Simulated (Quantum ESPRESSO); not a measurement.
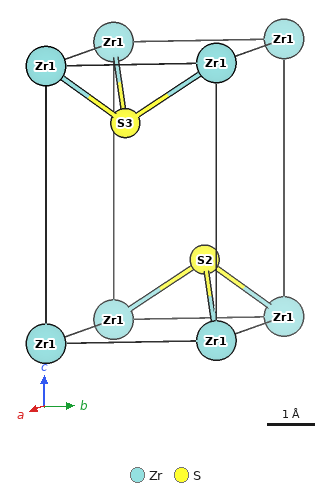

Fig. 1: The input geometry (ball-and-stick view of the cell of the calculation, seen slightly off an axis; atoms are numbered from 1 in the order of the input). Near neighbours in the crystal (not all of them lie inside the picture): Zr has 6 S at 2.57 Å; S has 3 Zr at 2.57 Å.

## Geometry relaxation, with input and output: ZrS2

The run: geometry relaxation of ZrS2 (P-3m1, 3 atoms in the cell). Method and program: Kohn-Sham DFT of a periodic cell, PW91, SG15 PBE 1.2, no spin polarisation (Quantum ESPRESSO 7.5).

The structure derives from a Materials Project entry.

### Input file
```
&CONTROL
  calculation = 'scf'
  prefix = 'pwscf'
  outdir = './tmp'
  pseudo_dir = './pseudo'
  tprnfor = .true.
  tstress = .true.
  disk_io = 'low'
/
&SYSTEM
  ibrav = 0
  nat = 3
  ntyp = 2
  ecutwfc = 40
  nbnd = 19
  input_dft = 'pw91'
  occupations = 'smearing'
  smearing = 'fd'
  degauss = 0.00367493
/
&ELECTRONS
  conv_thr = 6d-10
  electron_maxstep = 120
  mixing_beta = 0.5
  mixing_ndim = 4
/
ATOMIC_SPECIES
Zr    91.2240 Zr_ONCV_PBE-1.2.upf
S     32.0600 S_ONCV_PBE-1.2.upf
CELL_PARAMETERS angstrom
   3.6913825498    0.0000000000    0.0000000000
  -1.8456912749    3.1968310632    0.0000000000
   0.0000000000    0.0000000000    6.0410770100
ATOMIC_POSITIONS crystal
Zr     0.0000000000    0.0000000000    0.0000000000
S      0.3333333333    0.6666666667    0.2379099700
S      0.6666666667    0.3333333333    0.7620900300
K_POINTS automatic
4 4 2 0 0 1
```

### File relax.in
```
&CONTROL
  calculation = 'relax'
  prefix = 'pwscf'
  outdir = './tmp'
  pseudo_dir = './pseudo'
  tprnfor = .true.
  tstress = .true.
  disk_io = 'low'
  nstep = 40
  forc_conv_thr = 0.0001
  etot_conv_thr = 1d-06
/
&SYSTEM
  ibrav = 0
  nat = 3
  ntyp = 2
  ecutwfc = 40
  nbnd = 19
  input_dft = 'pw91'
  occupations = 'smearing'
  smearing = 'fd'
  degauss = 0.00367493
/
&ELECTRONS
  conv_thr = 6d-10
  electron_maxstep = 120
  mixing_beta = 0.5
  mixing_ndim = 4
/
&IONS
  ion_dynamics = 'bfgs'
/
ATOMIC_SPECIES
Zr    91.2240 Zr_ONCV_PBE-1.2.upf
S     32.0600 S_ONCV_PBE-1.2.upf
CELL_PARAMETERS angstrom
   3.6913825498    0.0000000000    0.0000000000
  -1.8456912749    3.1968310632    0.0000000000
   0.0000000000    0.0000000000    6.0410770100
ATOMIC_POSITIONS crystal
Zr     0.0000000000    0.0000000000    0.0000000000
S      0.3333333333    0.6666666667    0.2379099700
S      0.6666666667    0.3333333333    0.7620900300
K_POINTS automatic
4 4 2 0 0 1
```

### File scf2.in
```
&CONTROL
  calculation = 'scf'
  prefix = 'pwscf'
  outdir = './tmp'
  pseudo_dir = './pseudo'
  tprnfor = .true.
  tstress = .true.
  disk_io = 'low'
/
&SYSTEM
  ibrav = 0
  nat = 3
  ntyp = 2
  ecutwfc = 40
  nbnd = 19
  input_dft = 'pw91'
  occupations = 'fixed'
/
&ELECTRONS
  conv_thr = 1d-13
  electron_maxstep = 120
  mixing_beta = 0.5
  mixing_ndim = 4
  startingpot = 'file'
  startingwfc = 'file'
/
ATOMIC_SPECIES
Zr    91.2240 Zr_ONCV_PBE-1.2.upf
S     32.0600 S_ONCV_PBE-1.2.upf
CELL_PARAMETERS angstrom
   3.6913825498    0.0000000000    0.0000000000
  -1.8456912749    3.1968310632    0.0000000000
   0.0000000000    0.0000000000    6.0410770100
ATOMIC_POSITIONS crystal
Zr     0.0000000000    0.0000000000    0.0000000000
S      0.3333333333    0.6666666667    0.2388110208
S      0.6666666667    0.3333333333    0.7611889792
K_POINTS automatic
4 4 2 0 0 1
```

### File ph.in
```
phonons of ZrS2
&INPUTPH
  prefix = 'pwscf'
  outdir = './tmp'
  tr2_ph = 1d-16
  fildyn = 'dyn'
  niter_ph = 60
  alpha_mix(1) = 0.7
/
0.5000000000 0.2886751346 0.3055235469
```

Command:
```bash
OMP_NUM_THREADS=1 pw.x -in pw.in > pw.out
OMP_NUM_THREADS=1 pw.x -in relax.in > relax.out
OMP_NUM_THREADS=1 pw.x -in scf2.in > scf2.out
OMP_NUM_THREADS=1 ph.x -in ph.in > ph.out
```

### Output
```
This program is part of the open-source Quantum ESPRESSO suite
     for quantum simulation of materials; please cite
         "P. Giannozzi et al., J. Phys.:Condens. Matter 21 395502 (2009);
         "P. Giannozzi et al., J. Phys.:Condens. Matter 29 465901 (2017);
         "P. Giannozzi et al., J. Chem. Phys. 152 154105 (2020);
          URL
     in publications or presentations arising from this work. More details at

     IMPORTANT: XC functional enforced from input :
     Exchange-correlation= PW91
                           (   1   4   2   2   0   0   0)
     Any further DFT definition will be discarded
     Please, verify this is what you really want

     Message from routine setup:
     using ibrav=0 with symmetry is DISCOURAGED, use correct ibrav instead

     G-vector sticks info
     --------------------
     sticks:   dense  smooth     PW     G-vecs:    dense   smooth      PW
     Sum         535     535    163                16383    16383    2647

     Using Slab Decomposition

     bravais-lattice index     =            0
     lattice parameter (alat)  =       6.9757  a.u.
     unit-cell volume          =     481.0827 (a.u.)^3
     number of atoms/cell      =            3
     number of atomic types    =            2
     number of electrons       =        24.00
     number of Kohn-Sham states=           19
     kinetic-energy cutoff     =      40.0000  Ry
     charge density cutoff     =     160.0000  Ry
     scf convergence threshold =      6.0E-10
     mixing beta               =       0.5000
     number of iterations used =            4  plain     mixing
     Exchange-correlation= PW91
                           (   1   4   2   2   0   0   0)

     celldm(1)=   6.975702  celldm(2)=   0.000000  celldm(3)=   0.000000
     celldm(4)=   0.000000  celldm(5)=   0.000000  celldm(6)=   0.000000

     crystal axes: (cart. coord. in units of alat)
               a(1) = (   1.000000   0.000000   0.000000 )
               a(2) = (  -0.500000   0.866025   0.000000 )
               a(3) = (   0.000000   0.000000   1.636535 )

     reciprocal axes: (cart. coord. in units 2 pi/alat)
               b(1) = (  1.000000  0.577350 -0.000000 )
               b(2) = (  0.000000  1.154701  0.000000 )
               b(3) = (  0.000000 -0.000000  0.611047 )

     PseudoPot. # 1 for Zr read from file:
     Zr_ONCV_PBE-1.2.upf
     Pseudo is Norm-conserving, Zval = 12.0
     Generated using ONCVPSP code by D. R. Hamann
     Using radial grid of  602 points,  6 beta functions with:
                l(1) =   0
                l(2) =   0
                l(3) =   1
                l(4) =   1
                l(5) =   2
                l(6) =   2

     PseudoPot. # 2 for S  read from file:
     S_ONCV_PBE-1.2.upf
     Pseudo is Norm-conserving, Zval =  6.0
     Generated using ONCVPSP code by D. R. Hamann
     Using radial grid of  602 points,  4 beta functions with:
                l(1) =   0
                l(2) =   0
                l(3) =   1
                l(4) =   1

     atomic species   valence    mass     pseudopotential
     Zr               12.00    91.22400     Zr( 1.00)
     S                 6.00    32.06000     S ( 1.00)

     12 Sym. Ops., with inversion, found

   Cartesian axes

     site n.     atom                  positions (alat units)
         1        Zr     tau(   1) = (   0.0000000   0.0000000   0.0000000  )
         2        S      tau(   2) = (  -0.0000000   0.5773503   0.3893480  )
         3        S      tau(   3) = (   0.5000000   0.2886751   1.2471871  )

     number of k points=     5  Fermi-Dirac smearing, width (Ry)=  0.0037
                       cart. coord. in units 2pi/alat
        k(    1) = (   0.0000000   0.0000000   0.1527618), wk =   0.1250000
        k(    2) = (   0.0000000   0.2886751   0.1527618), wk =   0.3750000
        k(    3) = (   0.0000000  -0.5773503   0.1527618), wk =   0.3750000
        k(    4) = (   0.2500000   0.4330127   0.1527618), wk =   0.7500000
        k(    5) = (   0.0000000   0.2886751  -0.1527618), wk =   0.3750000

     Dense  grid:    16383 G-vectors     FFT dimensions: (  30,  30,  45)

     Initial potential from superposition of free atoms

     starting charge      23.8267, renormalised to      24.0000
     Starting wfcs are random

     Self-consistent Calculation

     iteration #  1     ecut=    40.00 Ry     beta= 0.50
     Davidson diagonalization with overlap
     ethr =  1.00E-02,  avg # of iterations =  9.0

     total energy              =    -136.10890259 Ry
     estimated scf accuracy    <       0.26751003 Ry

     iteration #  2     ecut=    40.00 Ry     beta= 0.50
     Davidson diagonalization with overlap
     ethr =  1.11E-03,  avg # of iterations =  2.0

     total energy              =    -136.16028512 Ry
     estimated scf accuracy    <       0.17645487 Ry

     iteration #  3     ecut=    40.00 Ry     beta= 0.50
     Davidson diagonalization with overlap
     ethr =  7.35E-04,  avg # of iterations =  2.0

     total energy              =    -136.20146247 Ry
     estimated scf accuracy    <       0.01765917 Ry

     iteration #  4     ecut=    40.00 Ry     beta= 0.50
     Davidson diagonalization with overlap
     ethr =  7.36E-05,  avg # of iterations =  4.4

     total energy              =    -136.20386797 Ry
     estimated scf accuracy    <       0.00104507 Ry

     iteration #  5     ecut=    40.00 Ry     beta= 0.50
     Davidson diagonalization with overlap
     ethr =  4.35E-06,  avg # of iterations =  4.8

     total energy              =    -136.20394738 Ry
     estimated scf accuracy    <       0.00016764 Ry

     iteration #  6     ecut=    40.00 Ry     beta= 0.50
     Davidson diagonalization with overlap
     ethr =  6.99E-07,  avg # of iterations =  1.6

     total energy              =    -136.20397674 Ry
     estimated scf accuracy    <       0.00000040 Ry

     iteration #  7     ecut=    40.00 Ry     beta= 0.50
     Davidson diagonalization with overlap
     ethr =  1.68E-09,  avg # of iterations =  4.0

     total energy              =    -136.20397772 Ry
     estimated scf accuracy    <       0.00000034 Ry

     iteration #  8     ecut=    40.00 Ry     beta= 0.50
     Davidson diagonalization with overlap
     ethr =  1.44E-09,  avg # of iterations =  2.0

     total energy              =    -136.20397782 Ry
     estimated scf accuracy    <       0.00000008 Ry

     iteration #  9     ecut=    40.00 Ry     beta= 0.50
     Davidson diagonalization with overlap
     ethr =  3.37E-10,  avg # of iterations =  1.0

     total energy              =    -136.20397781 Ry
     estimated scf accuracy    <       0.00000003 Ry

     iteration # 10     ecut=    40.00 Ry     beta= 0.50
     Davidson diagonalization with overlap
     ethr =  1.43E-10,  avg # of iterations =  2.0

     total energy              =    -136.20397781 Ry
     estimated scf accuracy    <          6.2E-10 Ry

     iteration # 11     ecut=    40.00 Ry     beta= 0.50
     Davidson diagonalization with overlap
     ethr =  2.60E-12,  avg # of iterations =  3.0

     End of self-consistent calculation

          k = 0.0000 0.0000 0.1528 (  2027 PWs)   bands (ev):

   -42.6476 -20.7212 -20.5657 -20.5657  -6.0835  -4.9057   2.5692   3.6448
     3.6448   5.6380   6.2806   6.2806   7.9530   7.9530   9.0135  11.5500
    11.5500  12.5066  12.8790

          k = 0.0000 0.2887 0.1528 (  2051 PWs)   bands (ev):

   -42.6389 -20.6983 -20.6868 -20.5934  -5.5819  -4.9465   2.7317   3.5239
     3.8692   4.0458   5.5098   6.1266   7.8060   9.0973   9.6907  10.8237
    11.2952  13.8734  14.4502

          k = 0.0000-0.5774 0.1528 (  2052 PWs)   bands (ev):

   -42.6303 -20.8118 -20.6658 -20.6202  -5.2506  -4.7426   2.1018   3.5157
     3.8974   4.1832   5.2130   5.3489   7.5208   9.5907   9.8562  11.8695
    12.3958  12.8196  13.9673

          k = 0.2500 0.4330 0.1528 (  2061 PWs)   bands (ev):

   -42.6303 -20.7645 -20.6732 -20.6626  -5.0500  -4.9606   2.7932   3.0956
     3.8839   4.2617   4.4566   5.2672   8.5208   9.0955   9.7009  11.1124
    12.2036  14.3735  14.9648

          k = 0.0000 0.2887-0.1528 (  2051 PWs)   bands (ev):

   -42.6389 -20.6976 -20.6874 -20.5934  -5.5353  -5.0084   3.0254   3.3131
     3.9389   4.1757   5.3644   5.7454   7.8630   9.0964   9.4109  11.2135
    11.6212  13.8711  15.1063

     the Fermi energy is     6.8921 ev

!    total energy              =    -136.20397781 Ry
     estimated scf accuracy    <          1.9E-11 Ry
     smearing contrib. (-TS)   =      -0.00000013 Ry
     internal energy E=F+TS    =    -136.20397769 Ry

     The total energy is F=E-TS. E is the sum of the following terms:
     one-electron contribution =     -58.07344748 Ry
     hartree contribution      =      36.01541193 Ry
     xc contribution           =     -20.92884038 Ry
     ewald contribution        =     -93.21710175 Ry

     convergence has been achieved in  11 iterations

     Forces acting on atoms (cartesian axes, Ry/au):

     atom    1 type  1   force =    -0.00000000    0.00000000    0.00000000
     atom    2 type  2   force =    -0.00000000   -0.00000000    0.00225545
     atom    3 type  2   force =     0.00000000   -0.00000000   -0.00225545

     Total force =     0.003190     Total SCF correction =     0.000000

     Computing stress (Cartesian axis) and pressure

          total   stress  (Ry/bohr**3)                   (kbar)     P=       -1.79
  -0.00001749   0.00000000   0.00000000           -2.57        0.00        0.00
   0.00000000  -0.00001749   0.00000000            0.00       -2.57        0.00
   0.00000000   0.00000000  -0.00000157            0.00        0.00       -0.23

=------------------------------------------------------------------------------=
   JOB DONE.
=------------------------------------------------------------------------------=
```

### Trajectory as extended XYZ (Å, eV, eV/Å), 5 frames, from step=0 to step=4
```
3
Lattice="3.6914 0.0000 0.0000 -1.8457 3.1968 0.0000 0.0000 0.0000 6.0411" Properties=species:S:1:pos:R:3:forces:R:3 step=0 energy=-1853.14952
Zr    0.0000    0.0000    0.0000    0.0000   0.0000   0.0000
S     0.0000    2.1312    1.4372    0.0000   0.0000   0.0580
S     1.8457    1.0656    4.6038    0.0000   0.0000  -0.0580
3
Lattice="3.6914 0.0000 0.0000 -1.8457 3.1968 0.0000 0.0000 0.0000 6.0411" Properties=species:S:1:pos:R:3:forces:R:3 step=1 energy=-1853.14965
Zr    0.0000    0.0000    0.0000    0.0000   0.0000   0.0000
S     0.0000    2.1312    1.4384    0.0000   0.0000   0.0453
S     1.8457    1.0656    4.6027    0.0000   0.0000  -0.0453
3
Lattice="3.6914 0.0000 0.0000 -1.8457 3.1968 0.0000 0.0000 0.0000 6.0411" Properties=species:S:1:pos:R:3:forces:R:3 step=2 energy=-1853.14975
Zr    0.0000    0.0000    0.0000    0.0000   0.0000   0.0000
S     0.0000    2.1312    1.4397    0.0000   0.0000   0.0313
S     1.8457    1.0656    4.6013    0.0000   0.0000  -0.0313
3
Lattice="3.6914 0.0000 0.0000 -1.8457 3.1968 0.0000 0.0000 0.0000 6.0411" Properties=species:S:1:pos:R:3:forces:R:3 step=3 energy=-1853.14983
Zr    0.0000    0.0000    0.0000    0.0000   0.0000   0.0000
S     0.0000    2.1312    1.4417    0.0000   0.0000   0.0103
S     1.8457    1.0656    4.5994    0.0000   0.0000  -0.0103
3
Lattice="3.6914 0.0000 0.0000 -1.8457 3.1968 0.0000 0.0000 0.0000 6.0411" Properties=species:S:1:pos:R:3:forces:R:3 step=4 energy=-1853.14984
Zr    0.0000    0.0000    0.0000    0.0000   0.0000   0.0000
S     0.0000    2.1312    1.4427    0.0000   0.0000   0.0000
S     1.8457    1.0656    4.5984    0.0000   0.0000   0.0000
```

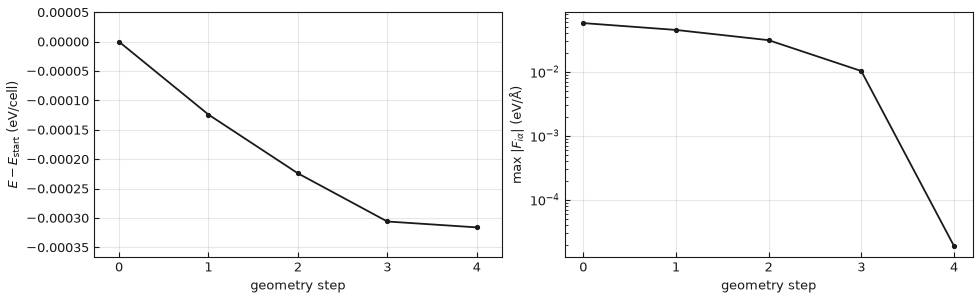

Fig. 2: Progress of the relaxation, step by step (steps are counted from 0). After 4 geometry steps the energy has fallen by 0.3 meV per cell of the calculation. The largest force component goes from 0.058 to under 0.0001 eV/Å. The largest moves, 0.005 Å, are those of S2 and S3. Zr stays in place. The cell stays as it was. The space group stays P-3m1 (No. 164). (Atoms are counted from 1 in the order of the input.)

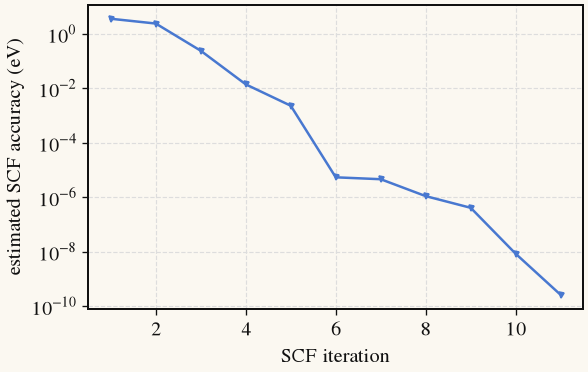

Fig. 3: Convergence of the self-consistent field: estimated SCF accuracy against the iteration. The field takes 11 iterations in all.

### Results in brief

```csv
quantity,value
outcome,converged
space group (tolerance 0.01 Å),P-3m1 (164)
electrons treated,24
free energy,−1853.1498 eV
Fermi energy,6.890 eV
gap on the k-point mesh,1.22 eV
pressure,−0.46 GPa
final volume,71.29 Å³
largest force (length of the vector) at the end,under 0.001 eV/Å
final cell,"a = 3.691 Å, b = 3.691 Å, c = 6.041 Å, α = 90.00°, β = 90.00°, γ = 120.00°"
hardware,"1 thread of Intel Xeon (Granite Rapids), 64 GiB of memory available, shared host"
wall time,84 s
peak memory,0.08 GiB
```

### Remarks

Settings noted for this run: ecut_scale set to 0.6; mixing_ndim set to 4. The settings depart from the standard set-up of this series, which can bear on the numbers. Also noted for this run: potentials made for another functional; Interpolation table for Vloc re-allocated; SCF correction compared to forces is large. Points of doubt noted for this run: coarse mesh; potentials made for another functional.
